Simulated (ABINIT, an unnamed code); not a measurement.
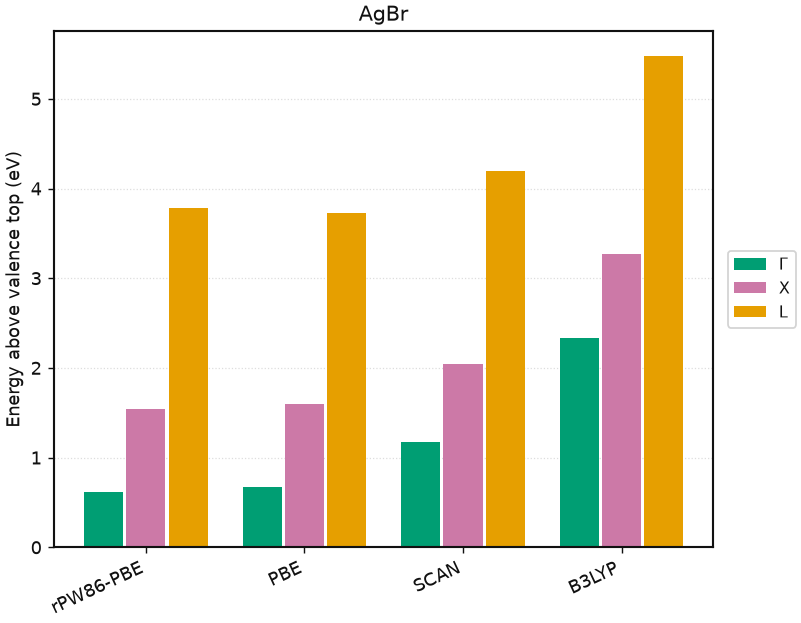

Lowest conduction level at each named k point, counted from the valence-band top at L, by several methods on one cell of rocksalt AgBr, space group Fm-3m (No. 225), 2 atoms in the primitive cell; cubic a = 5.740 Å. All runs are without spin-orbit coupling and carry no moments.

```
   method  program  Γ (eV)  X (eV)  L (eV)
rPW86-PBE  unnamed    0.62    1.54    3.78
      PBE  unnamed    0.67    1.60    3.73
     SCAN   ABINIT    1.17    2.04    4.20
    B3LYP  unnamed    2.34    3.27    5.48
```

Q: Estimate the PBE0 values. It was run as: PBE0, unnamed-code PAW, 4×4×4 k mesh, 420 eV cutoff (unnamed code).

A: PBE0 gives 2.71 eV at Γ, 3.74 eV at X and 5.67 eV at L, which is +2.04 eV from PBE at Γ.

Q: Does PBE0 shift these levels rigidly from PBE?

A: The shifts are +2.04 eV at Γ, +2.14 eV at X and +1.94 eV at L, so only roughly: they differ by 0.20 eV.

Q: How do the methods rank at Γ?

A: From low to high: rPW86-PBE 0.62, PBE 0.67, SCAN 1.17, B3LYP 2.34, PBE0 2.71 eV.

Settings. rPW86-PBE: unnamed-code PAW, 8×8×8 k mesh, 420 eV cutoff, Fermi-Dirac smearing of 0.05 eV (unnamed code). PBE: unnamed-code PAW, 8×8×8 k mesh, 420 eV cutoff (unnamed code). SCAN: JTH PAW PBE v2.0, 8×8×8 k mesh, 544 eV cutoff, Fermi-Dirac smearing of 0.05 eV (ABINIT 10.8.3 (patched build)). B3LYP: unnamed-code PAW, 4×4×4 k mesh, 420 eV cutoff (unnamed code).

The runs come from different programs and meshes, which adds small differences of its own. Spin-orbit coupling is left out, which matters for Br. SCAN, B3LYP and PBE0: the PAW data sets were made with another functional. B3LYP and PBE0: the k mesh is coarse, so the values aren't converged, least of all with exact exchange. rPW86-PBE: the potentials were made for another functional. SCAN: totals of a meta-GGA on PAW files have another zero than those of a GGA.

Wall times with 2 atoms in the input: PBE single point in the unnamed code, 0.74 s on 2 threads; rPW86-PBE band structure in the unnamed code, 2.2 s on 2 threads; PBE0 single point in the unnamed code, 14 s on one thread; B3LYP band structure in the unnamed code, 38 s on 2 threads. They ran on various AMD EPYC, Arm Neoverse and Intel Xeon processors. The times give a sense of scale, and aren't a controlled comparison. The hosts were shared with other jobs. The unnamed code was a development build.
